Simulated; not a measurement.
A series of calculations on MoS₂

Part 1: Relaxation

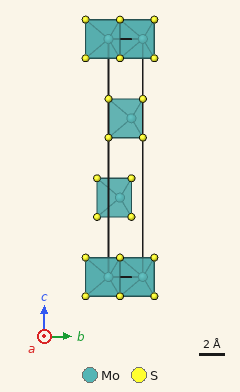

A crystal of MoS$_{2}$ (set up in R3m), before the relaxation. The picture is a polyhedral view of the cell of the calculation, seen along the a axis.

Case: equal strain along all axes, cell held, atoms relaxed: +2.0 %.

These are results of an electronic-structure code, DFT PBEsol, scalar-relativistic, plane waves, PAW, not measurements.

Input file:
```yaml
crystal:
  lattice:
    - [3.2059311362, 0.0, 0.0]
    - [-1.6029655681, 2.7764178067, 0.0]
    - [0.0, 0.0, 19.2322818697]
  atoms:
    - { symbol: Mo, position: [0.0, 0.0, 0.0002292917] }
    - { symbol: Mo, position: [0.6666666667, 0.3333333333, 0.3335626251] }
    - { symbol: Mo, position: [0.3333333333, 0.6666666667, 0.6668959584] }
    - { symbol: S, position: [0.3333333333, 0.6666666667, 0.2522754515] }
    - { symbol: S, position: [0.6666666667, 0.3333333333, 0.0814942567] }
    - { symbol: S, position: [0.0, 0.0, 0.5856087848] }
    - { symbol: S, position: [0.3333333333, 0.6666666667, 0.4148275901] }
    - { symbol: S, position: [0.6666666667, 0.3333333333, 0.9189421182] }
    - { symbol: S, position: [0.0, 0.0, 0.7481609234] }
basis:
  ecutwfc: 420
kpoints:
  mp_grid: { grid: [12, 12, 2] }
hamiltonian:
  xc: pbesol
scf:
  occupations: { method: gaussian, width: 0.02 }
output:
  forces: true
  stress: true
  eigenvalues: true
  write_density: true
  write_potential: true
  elf: true
  volumetric_format: npy
relax:
  adjacent_minimum: "off"
  f_tol: 0.008
  max_steps: 40
```

Launched with:
```bash
dft run input.yaml --threads 1 --pin off --max-ram 2560MiB --backend cpu --events-out ev --progress --plain --runs-dir out
```

**Predict the outcome.**

The largest moves, 0.025 Å, are those of S4, S5, S6, S7, S8 and S9. S4 goes along +c. Mo stays in place. The lattice vectors keep their values. Among the contacts that change: Mo1–S5 2.423 → 2.406 Å. The space group stays R3m (No. 160). Over 2 accepted moves (3 points after the start) the energy falls by 4.0 meV per atom. Largest force component: 0.47 eV/Å at the start, 0.0021 eV/Å at the end. 1 step only repeated the SCF at the same geometry.

Step by step:

| step | E − E(0), meV/atom | largest force component, eV/Å | note |
| --- | --- | --- | --- |
| 0 | 0.00 | 0.4679 |  |
| 1 | -2.89 | 0.2560 |  |
| 2 | -4.00 | 0.0021 |  |
| 3 | -4.00 | 0.0021 | same geometry, SCF repeated |

Limits of the set-up: without a dispersion correction the spacing of layers or molecules that only dispersion holds together is unreliable.

Part 2: Relaxation

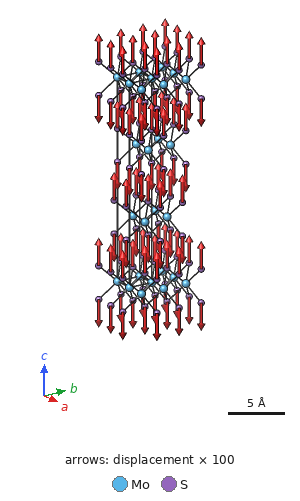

This is a relaxation of crystalline MoS2 (set up in R3m). The starting structure is drawn; red arrows show the displacements, 100 times their true length.

Style: ball-and-stick. Shown: the cell of the calculation, repeated 2 × 2 × 1 with one cell outlined, slightly off an axis.

Case: equal strain along all axes, cell held, atoms relaxed: -1.0 %.

Computed with DFT PBEsol, scalar-relativistic, plane waves, PAW.

The input:
```yaml
crystal:
  lattice:
    - [3.111639044, 0.0, 0.0]
    - [-1.555819522, 2.6947584595, 0.0]
    - [0.0, 0.0, 18.6666265205]
  atoms:
    - { symbol: Mo, position: [0.0, 0.0, 0.0002317093] }
    - { symbol: Mo, position: [0.6666666667, 0.3333333333, 0.3335650426] }
    - { symbol: Mo, position: [0.3333333333, 0.6666666667, 0.6668983759] }
    - { symbol: S, position: [0.3333333333, 0.6666666667, 0.2509161731] }
    - { symbol: S, position: [0.6666666667, 0.3333333333, 0.0828511176] }
    - { symbol: S, position: [0.0, 0.0, 0.5842495064] }
    - { symbol: S, position: [0.3333333333, 0.6666666667, 0.416184451] }
    - { symbol: S, position: [0.6666666667, 0.3333333333, 0.9175828397] }
    - { symbol: S, position: [0.0, 0.0, 0.7495177843] }
basis:
  ecutwfc: 420
kpoints:
  mp_grid: { grid: [12, 12, 2] }
hamiltonian:
  xc: pbesol
scf:
  occupations: { method: gaussian, width: 0.02 }
output:
  forces: true
  stress: true
  eigenvalues: true
relax:
  adjacent_minimum: "off"
  f_tol: 0.008
  max_steps: 40
```

Launched with:
```bash
dft run input.yaml --threads 1 --pin off --max-ram 2560MiB --backend cpu --events-out ev --progress --plain --runs-dir out
```

> Describe the change and its energy.

The largest moves, 0.026 Å, are those of S4, S5, S6, S7, S8 and S9. S6 goes along −c. Mo stays in place. The lattice vectors keep their values. Near-neighbour distances that change, for instance: Mo1–S8 2.368 → 2.385 Å, Mo1–S5 2.368 → 2.385 Å. The space group stays R3m (No. 160). The energy falls by 4.5 meV per atom in 2 accepted moves (3 points after the start). Largest force component: 0.53 eV/Å at the start, 0.0009 eV/Å at the end. 1 step only repeated the SCF at the same geometry.

Limits of the set-up: without a dispersion correction the spacing of layers or molecules that only dispersion holds together is unreliable.

Part 3: Series

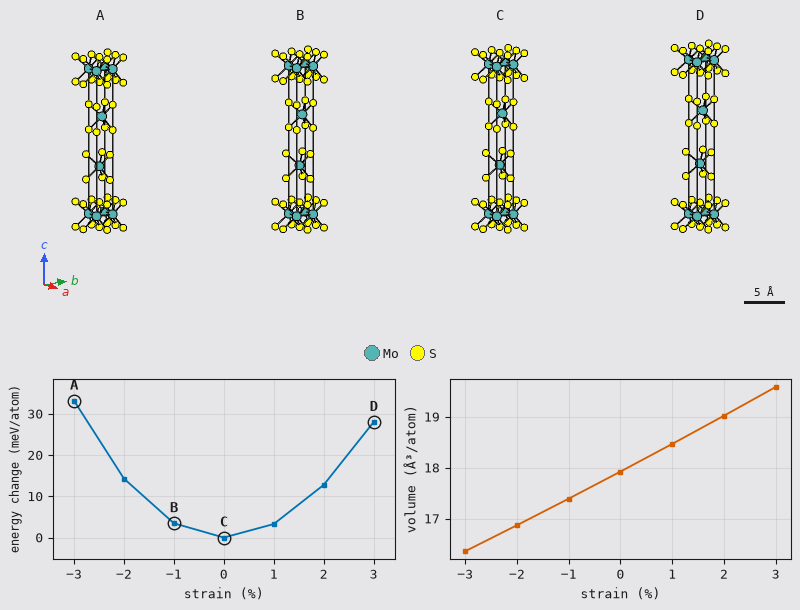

Members of a series of calculations on crystalline MoS2 (set up in R3m), marked on the first curve. Style: ball-and-stick. Shown: the cell of the calculation, slightly off an axis.

Computed with an electronic-structure code, DFT PBEsol, scalar-relativistic, plane waves, PAW. Settings: plane-wave cutoff 420 eV; k-point mesh 12 × 12 × 2; occupations gaussian; smearing width 0.02 eV; no spin polarisation.

> Which kind of strain is it, and how does the structure respond?

Equal strain along all axes, cell held, atoms relaxed. A (strain −3.0 %): energy change 33.2 meV/atom, volume 16.36 Å³ per atom. B (strain −1.0 %): energy change 3.5 meV/atom, volume 17.39 Å³ per atom. C (strain 0.0 %): energy change 0.0 meV/atom, volume 17.92 Å³ per atom. D (strain 3.0 %): energy change 28.0 meV/atom, volume 19.59 Å³ per atom. The rest compares A with D. The drawn cell changes as follows: a = b 3.049 → 3.237 Å (+6.2 %), c 18.290 → 19.421 Å (+6.2 %); the volume changes by +19.7 %. Among the bonded contacts that change: Mo–S 2.371 → 2.414 Å.

Limits of the set-up: without a dispersion correction the spacing of layers or molecules that only dispersion holds together is unreliable.

Wall times with 9 atoms in the input, where recorded: PBEsol single point, 21 s; PBEsol relaxation (6 runs), 84 s to 1.7 min each. They ran on one thread of Arm Neoverse V2. Each time covers all that its run computed. The hosts were shared with other jobs. The program was a development build.
